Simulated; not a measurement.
## Two runs on AlFe

System: AlFe (2 atoms in the cell).
Method of the first run: Kohn-Sham DFT of a periodic cell, r2SCAN50, built-in PAW, spin-polarised.

The structure derives from an entry of the Crystallography Open Database. Text and figures count atoms from 1; the logs count them from 0 in places.

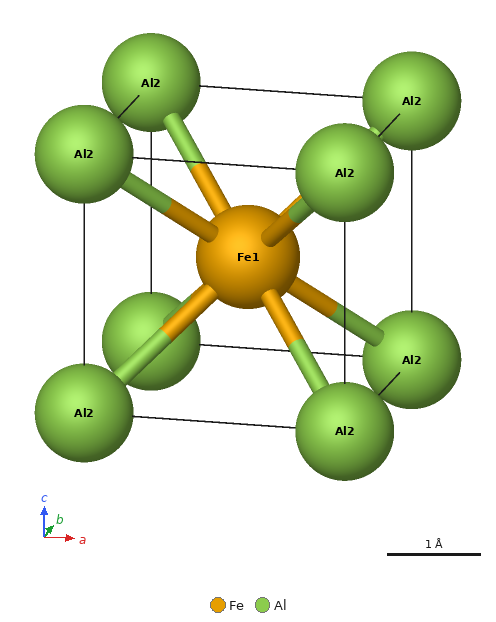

Figure 1. The structure (ball-and-stick view of the cell of the calculation, seen slightly off an axis; atoms are numbered from 1 in the order of the input). An atom can appear more than once, as a periodic image.

Input file, the first run:
```yaml
crystal:
  lattice:
    - [2.91, 0.0, 0.0]
    - [0.0, 2.91, 0.0]
    - [0.0, 0.0, 2.91]
  atoms:
    - { symbol: Fe, position: [0.5, 0.5, 0.5], spin: 3.0 }
    - { symbol: Al, position: [0.0, 0.0, 0.0] }
hamiltonian:
  xc: r2scan50
  pseudopotentials: { kind: paw }
magnetization:
  spin_polarized: true
kpoints:
  mp_grid: { grid: [5, 5, 5] }
scf:
  occupations: { method: fermi_dirac, width: 0.05 }
output:
  forces: true
  stress: true
  eigenvalues: true
```

Command:
```bash
dft run input.yaml --threads 2 --pin off --max-ram 5632MiB --backend cpu --events-out ev --progress --plain --runs-dir out
```

Hardware: 2 threads of Intel Xeon (Granite Rapids), 16 GiB of memory available, shared host.

Output, shortened to warnings, some set-up lines, iterations and results (the first run):
```
Warning: output.stress: scf.convergence.dr2_threshold = 1e-7 eV (the SCF's general default) is looser than the 2e-10 eV advised for a printed stress (1e-10 eV for each atom of the cell: 2). What an SCF threshold leaves in a stress goes as its square root, and in the free energy as the threshold itself, and one threshold admits the most on a small cell: of the crystals measured, under no hybrid …
Warning: output.stress: scf.exx.energy_threshold = 1e-6 eV is looser than the 2e-8 eV advised for a stress under a hybrid functional (1e-8 eV for each atom of the cell: 2). Every SCF of the exchange loop can meet its threshold on dr2 while the loop round them stops early: no threshold on dr2 bounds what that leaves in the stress. Set scf.exx.energy_threshold to 2e-8 eV or tighter. The threshold …
Basis set: ecut = 500 eV, 619 PW (Γ), exchange–correlation on 96×96×96 points (64 copies of the dense FFT grid, shifted against one another)
Symmetry: 48 space group operations
k-points: 10 of 125
Initial density: superposition of atomic densities (chi_scale 0.1, normalization cell)
[...]
SCF iter   1: F=—  HF=-5026.253033 eV  |F-HF|=—  |Δ(HF+E_count)|=         —  Δρ=3.25e-2 (↑2.65e-2 ↓3.25e-2)  dr2=3.89e-1  dr2_τ=3.17e-2  dr2_m=1.43e-1  M=2.439 μB ∫|m|=2.572 …
SCF iter   2: F=—  HF=-5026.374608 eV  |F-HF|=—  |Δ(HF+E_count)|=   1.22e-1  Δρ=2.28e-2 (↑2.28e-2 ↓1.93e-2)  dr2=2.09e-1  dr2_τ=3.06e-3  dr2_m=6.28e-2  M=2.439 μB ∫|m|=2.596 …
SCF iter   3: F=—  HF=-5026.421240 eV  |F-HF|=—  |Δ(HF+E_count)|=   4.66e-2  Δρ=1.49e-2 (↑1.01e-2 ↓1.49e-2)  dr2=7.76e-2  dr2_τ=1.43e-3  dr2_m=2.52e-2  M=2.438 μB ∫|m|=2.613 …
SCF iter   4: F=—  HF=-5026.444748 eV  |F-HF|=—  |Δ(HF+E_count)|=   2.35e-2  Δρ=7.17e-3 (↑6.30e-3 ↓7.17e-3)  dr2=5.91e-4  dr2_τ=6.74e-4  dr2_m=9.77e-3  M=2.439 μB ∫|m|=2.642 …
SCF iter   5: F=—  HF=-5026.462292 eV  |F-HF|=—  |Δ(HF+E_count)|=   1.75e-2  Δρ=4.79e-3 (↑4.37e-3 ↓4.79e-3)  dr2=1.90e-4  dr2_τ=2.89e-4  dr2_m=4.57e-3  M=2.438 μB ∫|m|=2.655 …
[... 60 lines ...]
SCF iter   5: F=-5021.157351 eV  HF=-5021.157351 eV  |F-HF|=1.45e-9  |Δ(HF+E_count)|=   5.08e-8  Δρ=3.18e-6 (↑7.46e-7 ↓3.18e-6)  dr2=5.41e-9  dr2_τ=2.21e-11  dr2_m=4.80e-10  …
SCF 8 converged in 5 iterations: F = -5021.157351 eV  dr2 = 5.41e-9
SCF iter   1: F=—  HF=-5021.157351 eV  |F-HF|=—  |Δ(HF+E_count)|=         —  Δρ=4.86e-6 (↑8.23e-7 ↓4.86e-6)  dr2=5.84e-9  dr2_τ=5.09e-11  dr2_m=1.17e-9  M=2.440 μB ∫|m|=3.771 …
SCF iter   2: F=-5021.157351 eV  HF=-5021.157351 eV  |F-HF|=1.66e-10  |Δ(HF+E_count)|=  5.67e-10  Δρ=1.57e-6 (↑5.41e-7 ↓1.57e-6)  dr2=9.63e-10  dr2_τ=8.07e-12  dr2_m=2.00e-10 …
SCF 9 converged in 2 iterations: F = -5021.157351 eV  dr2 = 9.63e-10
  Residual-converged pass: ⟨swp⟩=3.0  Hψ=574  notcnv=0  max |occ|·‖R‖ = 2.3e-6 eV (tolerance 2.4e-6 eV)  dr2=9.52e-10  dr2_τ=7.70e-12  dr2_m=2.01e-10  dr2_onsite=2.20e-10  max |Δocc| = 5.5e-16
hybrid outer 8: dexx = +1.693e-9 eV, tail = 2.84e-9 eV, Δε = 1.28e-4 eV (about 1.24e-4 eV left of the loop's levels), ΔF = 1.37e-29 eV/Å (tail 5.48e-30)
this state was not tested for a lower state beside it, because the functional holds exact exchange (a hybrid, or Hartree-Fock), whose exchange loop this test does not read (fock_operator); the stability check (scf.self_checks: high) cannot read this state: a pseudopotential is PAW: the check reads …
hybrid SCF converged: 8 outer / 46 inner (+15 warm-up), last move |dexx| = 1.69e-9 eV, tail = 2.84e-9 eV
Magnetization: 2.4400 μB (10.7200 up, 8.2800 down)
Absolute magnetization: 3.7714 μB (∫|ρ↑−ρ↓|, with the PAW one-centre terms)
Spin contamination: 0.5146 ħ² per cell (⟨S²⟩ above its minimum at these occupations)
Per-site moments (μB) at R_I (Å): [(3.0953863000856305, 1.0395552440677456), (-0.23800946173826104, 1.0395552440677456)]
Free energy (F): -5021.157351 eV
Frozen-core exchange: fock
Harris-Foulkes:  -5021.157351 eV  (|F-HF|=1.66e-10)
Internal energy: -5021.153025 eV  (E = F + TS)
E sigma→0 (E₀):  -5021.155188 eV
Entropy (-TS):   -0.004326 eV (-2.163 meV/atom)
Fermi energy:    14.971105 eV
--- Per-component energies (eV) ---
  E_band       = -390.834049
  E_kinetic    = 377.592263
  E_local      = -2777.976334  (includes V_loc(G=0)·N_el)
  E_nonlocal   = 236.191828
  E_hartree    = 1197.890111
  E_xc         = -84.212581
  E_vxc        = -106.141711  (∫ρ·V_xc dr)
  E_exx        = -172.714645  (= α·E_x^exact, valence–valence)
  E_paw        = -1746.547864  (= ΣΔE_a)
  E_vpaw       = -175.646023  (= ΣTr[D̂ρ^β])
  E_aug_tail   = 0.000266  (compensation charges beyond the density's cutoff)
  E_vtau       = 4.794272  (kinetic-family band-sum trace: ∫τ·v_τ [+ j·A + Jᵃ·Aᵃ] dr)
  E_ewald      = -2050.761102
  E_core_change = -0.614969  (= ΣΔE_core)
  E_smearing   = -0.004326  (= −TS)
  E_closure    = 0.000002  (closes the sum)
  Σ components = -5021.157351   (vs F -5021.157351, Δ=0.00e0)
--- Forces (eV/Å), atoms counted from 1 ---
  atom   1  Fe     0.00000000    -0.00000000     0.00000000
  atom   2  Al    -0.00000000     0.00000000     0.00000000
  max |Σ_I F_I| component: 1.77e-29 eV/Å
--- Stress (GPa, compression-positive) ---
       10.967881       0.000000       0.000000
        0.000000      10.967881       0.000000
        0.000000       0.000000      10.967881
  P = ⅓ Tr σ = 10.9679 GPa (109.679 kbar)
```

The second run used a changed input.

The two runs side by side:

| quantity | the first run | the second run |
| --- | --- | --- |
| outcome | converged | converged |
| free energy per atom (eV) | −2510.5787 | −2512.6409 |
| energy per atom, smearing taken to zero (eV) | −2510.5776 | −2512.6393 |
| gap on the mesh (eV) | 0.00 | 0.00 |
| net moment of the cell (μB) | 2.44 | 2.44 |
| absolute moment of the cell (μB) | 3.77 | 2.93 |
| pressure (GPa) | 10.97 | 6.78 |
| largest force (eV/Å) | 0.000 | 0.000 |
| SCF iterations | 61 | 48 |
| irreducible k-points | 10 | 10 |
| plane waves at Γ | 619 | 619 |
| wall time (shared host) | 23 s | 37 s |

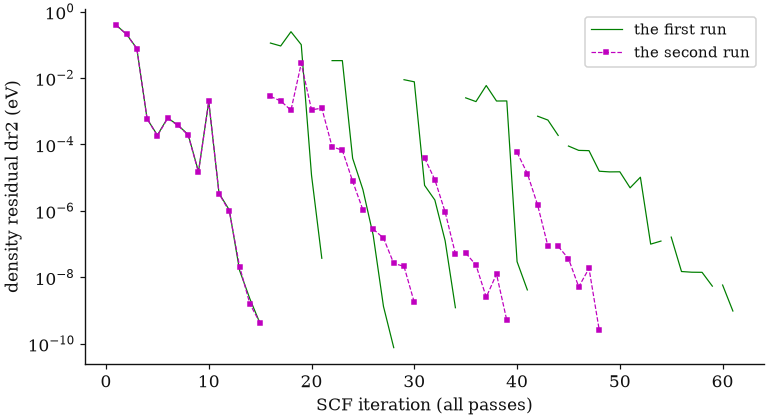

Figure 2. Convergence of the two runs: density residual dr2 against the SCF iteration. A break in a curve parts two SCF passes. The first run takes 61 iterations in all, and the second run takes 48.

What was changed in the input?

The change (lines with − go, lines with + come):
```diff
-  xc: r2scan50
+  xc: r2scanh
```

The total energies belong to different methods, so their difference says nothing on which is more stable or more accurate. The pressure goes from 10.97 to 6.78 GPa. The functional changes from r2scan50 to r2scanh. The SCF takes 48 iterations against 61. On the same kind of shared host the second run took about 1.6 times as long.

Output, shortened to warnings, some set-up lines, iterations and results (the second run):
```
Warning: output.stress: scf.convergence.dr2_threshold = 1e-7 eV (the SCF's general default) is looser than the 2e-10 eV advised for a printed stress (1e-10 eV for each atom of the cell: 2). What an SCF threshold leaves in a stress goes as its square root, and in the free energy as the threshold itself, and one threshold admits the most on a small cell: of the crystals measured, under no hybrid …
Warning: output.stress: scf.exx.energy_threshold = 1e-6 eV is looser than the 2e-8 eV advised for a stress under a hybrid functional (1e-8 eV for each atom of the cell: 2). Every SCF of the exchange loop can meet its threshold on dr2 while the loop round them stops early: no threshold on dr2 bounds what that leaves in the stress. Set scf.exx.energy_threshold to 2e-8 eV or tighter. The threshold …
Basis set: ecut = 500 eV, 619 PW (Γ), exchange–correlation on 96×96×96 points (64 copies of the dense FFT grid, shifted against one another)
Symmetry: 48 space group operations
k-points: 10 of 125
Initial density: superposition of atomic densities (chi_scale 0.1, normalization cell)
[...]
SCF iter   1: F=—  HF=-5026.253093 eV  |F-HF|=—  |Δ(HF+E_count)|=         —  Δρ=3.26e-2 (↑2.63e-2 ↓3.26e-2)  dr2=3.87e-1  dr2_τ=3.17e-2  dr2_m=1.42e-1  M=2.439 μB ∫|m|=2.572 …
SCF iter   2: F=—  HF=-5026.374128 eV  |F-HF|=—  |Δ(HF+E_count)|=   1.21e-1  Δρ=2.27e-2 (↑2.27e-2 ↓1.93e-2)  dr2=2.06e-1  dr2_τ=3.05e-3  dr2_m=6.25e-2  M=2.439 μB ∫|m|=2.597 …
SCF iter   3: F=—  HF=-5026.422094 eV  |F-HF|=—  |Δ(HF+E_count)|=   4.80e-2  Δρ=1.48e-2 (↑1.02e-2 ↓1.48e-2)  dr2=7.69e-2  dr2_τ=1.43e-3  dr2_m=2.52e-2  M=2.438 μB ∫|m|=2.614 …
SCF iter   4: F=—  HF=-5026.445447 eV  |F-HF|=—  |Δ(HF+E_count)|=   2.34e-2  Δρ=7.16e-3 (↑6.27e-3 ↓7.16e-3)  dr2=5.99e-4  dr2_τ=6.70e-4  dr2_m=9.75e-3  M=2.439 μB ∫|m|=2.643 …
SCF iter   5: F=—  HF=-5026.463067 eV  |F-HF|=—  |Δ(HF+E_count)|=   1.76e-2  Δρ=4.78e-3 (↑4.36e-3 ↓4.78e-3)  dr2=1.82e-4  dr2_τ=2.87e-4  dr2_m=4.56e-3  M=2.438 μB ∫|m|=2.655 …
[... 45 lines ...]
SCF iter   2: F=—  HF=-5025.281723 eV  |F-HF|=—  |Δ(HF+E_count)|=   2.72e-8  Δρ=2.22e-5 (↑9.33e-6 ↓2.22e-5)  dr2=3.67e-8  dr2_τ=1.12e-9  dr2_m=5.29e-8  M=2.440 μB ∫|m|=2.928 …
SCF iter   3: F=—  HF=-5025.281723 eV  |F-HF|=—  |Δ(HF+E_count)|=   2.57e-8  Δρ=1.31e-5 (↑1.31e-5 ↓1.21e-5)  dr2=5.14e-9  dr2_τ=5.52e-10  dr2_m=3.12e-8  M=2.440 μB ∫|m|=2.928 …
SCF iter   4: F=—  HF=-5025.281723 eV  |F-HF|=—  |Δ(HF+E_count)|=   3.24e-8  Δρ=5.84e-6 (↑5.84e-6 ↓3.48e-6)  dr2=1.85e-8  dr2_τ=4.17e-11  dr2_m=3.57e-10  M=2.440 μB …
SCF iter   5: F=-5025.281723 eV  HF=-5025.281723 eV  |F-HF|=1.99e-10  |Δ(HF+E_count)|=   3.08e-9  Δρ=1.02e-6 (↑1.78e-7 ↓1.02e-6)  dr2=2.52e-10  dr2_τ=4.25e-12  dr2_m=4.62e-11 …
SCF 7 converged in 5 iterations: F = -5025.281723 eV  dr2 = 2.52e-10
  Residual-converged pass: ⟨swp⟩=2.8  Hψ=518  notcnv=0  max |occ|·‖R‖ = 2.4e-6 eV (tolerance 2.4e-6 eV)  dr2=2.88e-10  dr2_τ=5.40e-12  dr2_m=4.57e-11  dr2_onsite=9.43e-11  max |Δocc| = 8.8e-13
hybrid outer 2: dexx = +3.993e-8 eV, tail = 8.00e-10 eV, Δε = 9.73e-4 eV (about 5.65e-5 eV left of the loop's levels)
exact exchange: an outer loop of this run ended on a state whose frontier levels can be filled otherwise, and a further loop was made from that state with electrons moved between them. It converged no lower than the two loops' stops tell apart, in 9 SCF iterations, so its state is not used
this state was not tested for a lower state beside it, because the functional holds exact exchange (a hybrid, or Hartree-Fock), whose exchange loop this test does not read (fock_operator); the stability check (scf.self_checks: high) cannot read this state: a pseudopotential is PAW: the check reads …
hybrid SCF converged: 2 outer / 15 inner (+15 warm-up), last move |dexx| = 1.16e-6 eV, tail = 1.12e-8 eV
Magnetization: 2.4400 μB (10.7200 up, 8.2800 down)
Absolute magnetization: 2.9281 μB (∫|ρ↑−ρ↓|, with the PAW one-centre terms)
Spin contamination: 0.1615 ħ² per cell (⟨S²⟩ above its minimum at these occupations)
Per-site moments (μB) at R_I (Å): [(2.6555577165561455, 1.0395552440677456), (-0.10356094454085395, 1.0395552440677456)]
Free energy (F): -5025.281723 eV
Frozen-core exchange: fock
Harris-Foulkes:  -5025.281723 eV  (|F-HF|=1.37e-9)
Internal energy: -5025.275677 eV  (E = F + TS)
E sigma→0 (E₀):  -5025.278700 eV
Entropy (-TS):   -0.006046 eV (-3.023 meV/atom)
Fermi energy:    14.217760 eV
--- Per-component energies (eV) ---
  E_band       = -304.138850
  E_kinetic    = 377.729955
  E_local      = -2782.859040  (includes V_loc(G=0)·N_el)
  E_nonlocal   = 233.541448
  E_hartree    = 1201.533553
  E_xc         = -137.919337
  E_vxc        = -182.326984  (∫ρ·V_xc dr)
  E_exx        = -34.185932  (= α·E_x^exact, valence–valence)
  E_paw        = -1831.949295  (= ΣΔE_a)
  E_vpaw       = -296.716788  (= ΣTr[D̂ρ^β])
  E_aug_tail   = 0.000266  (compensation charges beyond the density's cutoff)
  E_vtau       = 11.794526  (kinetic-family band-sum trace: ∫τ·v_τ [+ j·A + Jᵃ·Aᵃ] dr)
  E_ewald      = -2050.761102
  E_core_change = -0.406193  (= ΣΔE_core)
  E_smearing   = -0.006046  (= −TS)
  E_closure    = 0.000000  (closes the sum)
  Σ components = -5025.281723   (vs F -5025.281723, Δ=-9.09e-13)
--- Forces (eV/Å), atoms counted from 1 ---
  atom   1  Fe     0.00000000    -0.00000000    -0.00000000
  atom   2  Al    -0.00000000     0.00000000     0.00000000
  max |Σ_I F_I| component: 1.05e-28 eV/Å
--- Stress (GPa, compression-positive) ---
        6.776008       0.000000       0.000000
[...]
```

For both runs: Warnings: no lower state was ruled out; the exchange loop's threshold is looser than advised for the stress; the SCF threshold is looser than advised for the printed stress. Points of doubt noted for this run: state may lie high. For the first run: The cell is under a pressure of 11.0 GPa at this level, so it is not at its volume of zero pressure. For the second run: The cell is under a pressure of 6.8 GPa at this level, so it is not at its volume of zero pressure.
